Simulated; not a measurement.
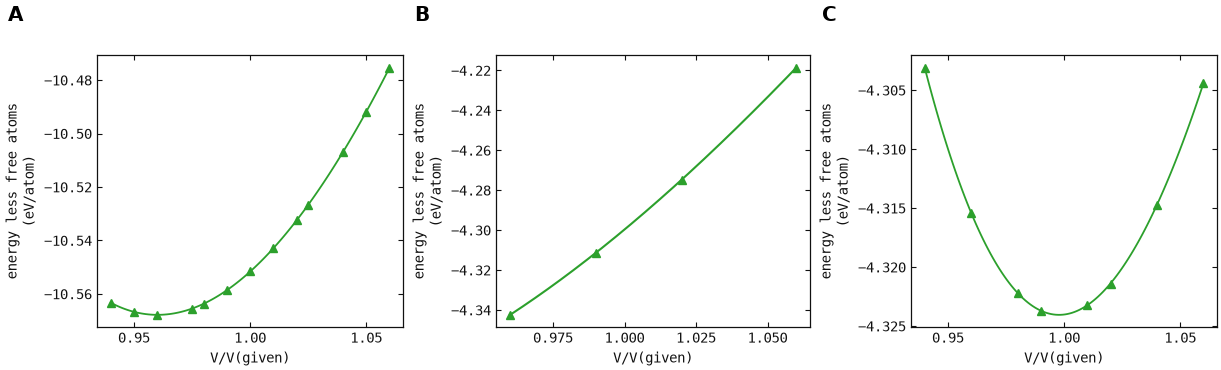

Each panel shows the energy less free atoms against V/V(given) for one of these solids: InP, Fm-3m (No. 225), 23.3 Å³/atom; Nb, Fm-3m (No. 225), 18.9 Å³/atom; Sb, P6_3/mmc (No. 194), 26.2 Å³/atom.

Calculation: periodic Kohn-Sham DFT of a crystal at fixed atoms, scaled to the stated factor times the given cell; pressure positive in compression, energy less spherical unpolarised free atoms. Level: PBEsol.

Match the panels to the solids.

A is Nb (energy less free atoms from −10.5678 eV/atom to −10.4754 eV/atom, V0 18.17 Å³/atom, B0 176 GPa); B is InP (energy less free atoms from −4.3424 eV/atom to −4.2187 eV/atom); C is Sb (energy less free atoms from −4.3237 eV/atom to −4.3031 eV/atom, V0 26.14 Å³/atom, B0 68.9 GPa).

For InP, limits of the calculation: the volumes run don't bracket the minimum of the energy, so any equilibrium value is extrapolated.

For Sb, limits of the calculation: no spin-orbit coupling on heavy atoms; the atomic fractions, and in a volume scan the shape, are frozen while scaling, which makes layered, chain and framework solids too stiff.

Run times: 25 timed runs behind this took 6 to 19 s of wall time each (median 9.1 s), on one thread of Arm Neoverse V1 or Arm Neoverse V2. Launch command: `dft run input.yaml --threads 1 --pin off --max-ram 3072MiB --backend cpu --events-out ev --progress --plain --runs-dir out`. The hosts were shared with other jobs. The program was a development build.
